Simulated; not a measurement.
HIr12Cl (slab)

```yaml
crystal:
  lattice:
    - [5.47394, 0.00000, 0.00000]
    - [-2.73697, 4.74057, 0.00000]
    - [0.00000, 0.00000, 22.46945]
  atoms:
    - { symbol: Ir, position: [0.33333, 0.16667, 0.35604] }
    - { symbol: Ir, position: [0.33333, 0.66667, 0.35604] }
    - { symbol: Ir, position: [0.83333, 0.16667, 0.35604] }
    - { symbol: Ir, position: [0.83333, 0.66667, 0.35604] }
    - { symbol: Ir, position: [0.66660, 0.33318, 0.45286] }
    - { symbol: Ir, position: [0.66687, 0.83356, 0.45266] }
    - { symbol: Ir, position: [0.16668, 0.33335, 0.45296] }
    - { symbol: Ir, position: [0.16672, 0.83356, 0.45266] }
    - { symbol: Ir, position: [0.00001, 0.50036, 0.54955] }
    - { symbol: Ir, position: [0.99966, 0.99927, 0.54983] }
    - { symbol: Ir, position: [0.50039, 0.50037, 0.54955] }
    - { symbol: Ir, position: [0.50018, 0.00033, 0.54945] }
    - { symbol: Cl, position: [0.05016, 0.09621, 0.70838] }
    - { symbol: H, position: [0.14992, 0.30406, 0.67083] }
```

Computed without spin polarisation.

These are results of an electronic-structure code, DFT PBE, scalar-relativistic, plane waves, PAW, not measurements.

### Predict the valence pseudo-density between the atoms.

Ir–Ir (2.74 Å): ρ at the midpoint is about 0.43 e/Å³.

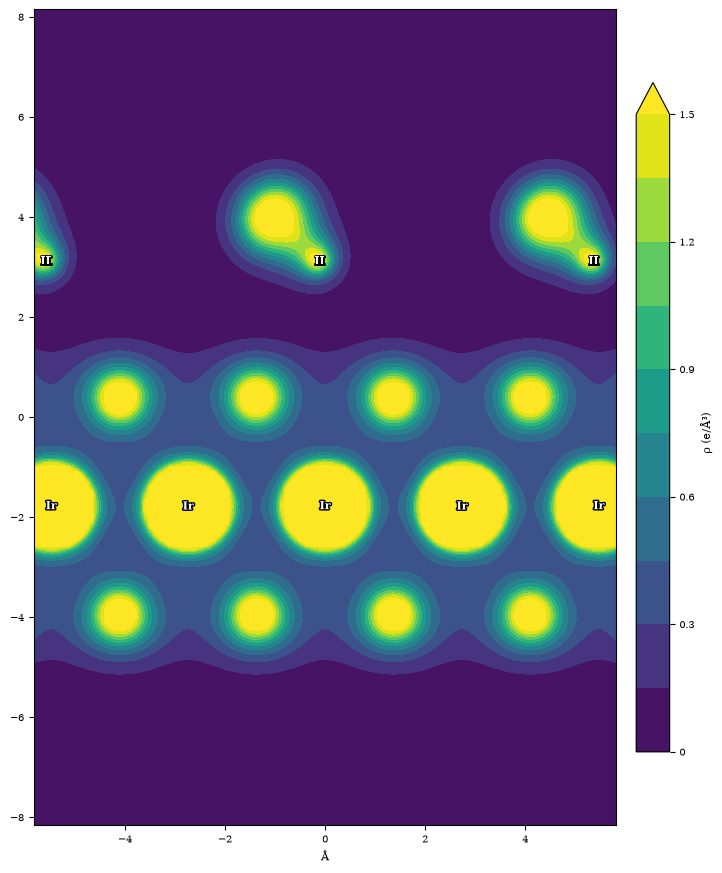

Computed valence pseudo-density on the (100) plane of the calculation cell, a cut from vacuum to vacuum. Atoms just off the plane (Ir, 0.8 Å away and Cl, 0.6 Å away) can leave unmarked features too.

Cost: the PBE single point behind this (14 atoms in its input) needed 6.9 s of wall time on 4 threads of AMD EPYC 9R45 (Zen 5), with a peak memory of 1.8 GiB. Launch command: `dft run input.yaml --threads 4 --pin off --max-ram 10240MiB --backend cpu --events-out ev --progress --plain --runs-dir out`. The host was shared, so the time is rough. The program was a development build.
